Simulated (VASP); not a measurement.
**A series of single points on FeCo**

System: FeCo (Pm-3m, 2 atoms in the cell).
Method: Kohn-Sham DFT of a periodic cell, PBE, VASP PAW PBE potentials, recommended, spin-polarised (VASP 6.6.1).

The 7 runs differ only in the geometry, by an even scaling of the cell at fixed fractional positions. The structure derives from an entry of the Crystallography Open Database.

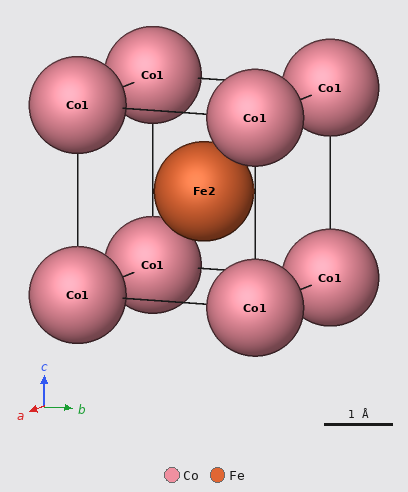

Figure 1. The structure of run 4 (spheres-only view of the cell of the calculation, seen slightly off an axis; atoms are numbered from 1 in the order of the input).

**INCAR of run 4**
```
ALGO = Normal
EDIFF = 1E-7
ENCUT = 520
GGA = PE
ISIF = 2
ISMEAR = -1
ISPIN = 2
LASPH = T
LCHARG = F
LMAXMIX = 4
LORBIT = 11
LREAL = F
LWAVE = F
MAGMOM = 2 3
NBANDS = 20
NELM = 120
PREC = Accurate
SIGMA = 0.05
```

**KPOINTS of run 4**
```
k-points
0
Gamma
  9 9 9
```

**POSCAR of run 4**
```
FeCo
1.0
    2.8570000000      0.0000000000      0.0000000000
    0.0000000000      2.8570000000      0.0000000000
    0.0000000000      0.0000000000      2.8570000000
Co Fe
1 1
Direct
    0.0000000000      0.0000000000      0.0000000000
    0.5000000000      0.5000000000      0.5000000000
```

Command:
```bash
cat potpaw_PBE.64/Co/POTCAR potpaw_PBE.64/Fe/POTCAR > POTCAR
mpirun -np 1 vasp_std > vasp.out
```

Run 5 has the same physical settings and fractional positions; its lattice vectors (Å) are:
```
   2.875921    0.000000    0.000000
   0.000000    2.875921    0.000000
   0.000000    0.000000    2.875921
```

**Results, with one run withheld**

```tsv
run	volume per atom (Å³)	free energy per atom, from the lowest run given (meV)	pressure (GPa)
1	10.960	12.64	8.74
2	11.194	3.29	4.25
3	11.427	0.00	0.35
4	11.660	2.05	−3.07
5	11.893	?	?
6	12.126	19.95	−9.02
7	12.360	34.99	−11.60
```

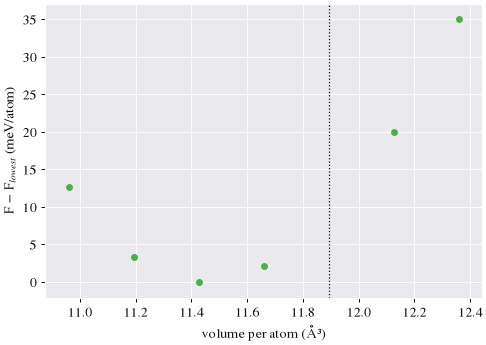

Figure 2. Free energy per atom of the runs given; the dotted line marks run 5.

What should run 5 give?

A cubic polynomial in V^(−2/3) (the Birch–Murnaghan form), fitted to the 6 runs given, misses them by at most 0.01 meV per atom. With x = V^(−2/3) − 0.19510 Å⁻², it reads F = 1.0914 − 1285.5 x + 3.6802e+05 x² + 4.1007e+05 x³ (meV per atom). At run 5 it gives 8.86 meV per atom, and the run itself gives 8.85. The slope of the fit gives a pressure −dF/dV of −6.22 GPa there, and the run prints −6.19 GPa. The fit has its minimum at 11.451 Å³ per atom, where V d²F/dV² gives 178 GPa: the bulk modulus at this level, since symmetry fixes the shape and the positions.

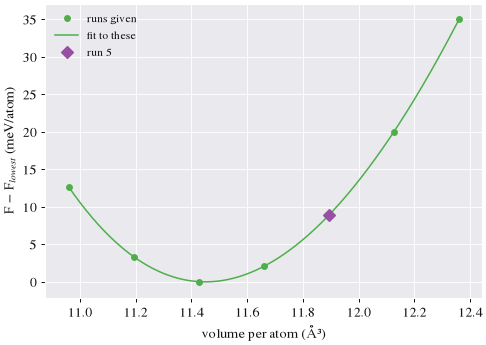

Figure 3. The fit and the withheld run.

**OSZICAR and lines of OUTCAR (run 5)**
```
N       E                     dE             d eps       ncg     rms          rms(c)
DAV:   1     0.852172707885E+02    0.85217E+02   -0.74752E+03  2920   0.109E+03
DAV:   2    -0.128393043398E+02   -0.98057E+02   -0.87574E+02  2848   0.207E+02
DAV:   3    -0.171558524370E+02   -0.43165E+01   -0.41912E+01  3172   0.542E+01
DAV:   4    -0.172180177682E+02   -0.62165E-01   -0.62108E-01  3476   0.562E+00
DAV:   5    -0.172196134085E+02   -0.15956E-02   -0.15954E-02  3324   0.826E-01    0.149E+01
DAV:   6    -0.156564485805E+02    0.15632E+01   -0.75891E+00  3112   0.539E+01    0.867E+00
DAV:   7    -0.154755127719E+02    0.18094E+00   -0.11610E+00  3228   0.204E+01    0.651E+00
DAV:   8    -0.154952050307E+02   -0.19692E-01   -0.10452E+00  3464   0.191E+01    0.550E+00
DAV:   9    -0.154041549059E+02    0.91050E-01   -0.43010E-01  3624   0.110E+01    0.206E+00
DAV:  10    -0.153894764779E+02    0.14678E-01   -0.21594E-02  4332   0.283E+00    0.482E-01
DAV:  11    -0.153900228244E+02   -0.54635E-03   -0.15575E-03  3720   0.411E-01    0.161E-01
DAV:  12    -0.153899938314E+02    0.28993E-04   -0.17665E-04  4140   0.318E-01    0.701E-02
DAV:  13    -0.153899885419E+02    0.52895E-05   -0.40412E-05  4444   0.866E-02    0.219E-02
DAV:  14    -0.153899903790E+02   -0.18371E-05   -0.41615E-06  4196   0.256E-02    0.726E-03
DAV:  15    -0.153899905056E+02   -0.12663E-06   -0.65281E-07  3100   0.136E-02    0.322E-03
DAV:  16    -0.153899905115E+02   -0.58997E-08   -0.11554E-07  1628   0.580E-03
   1 F= -.15389991E+02 E0= -.15383781E+02  d E =-.124199E-01  mag=     4.5535
[... from OUTCAR:]
  free energy    TOTEN  =       -15.38999051 eV
  energy without entropy =      -15.37757059  energy(sigma->0) =      -15.38378055
 E-fermi :   7.7351     XC(G=0): -12.8625     alpha+bet :-14.6028
  free  energy   TOTEN  =       -15.3899905115 eV
  energy  without entropy=      -15.3775705878  energy(sigma->0) =      -15.38378055
```

Wall time of the runs with 2 atoms in the input: PBE single point, 26 s; PBE equation of state (6 runs), 27 to 32 s each. They ran on one MPI rank of Intel Xeon Platinum 8488C (Sapphire Rapids). Each time covers all that its run computed. The hosts were shared, so the times are rough.
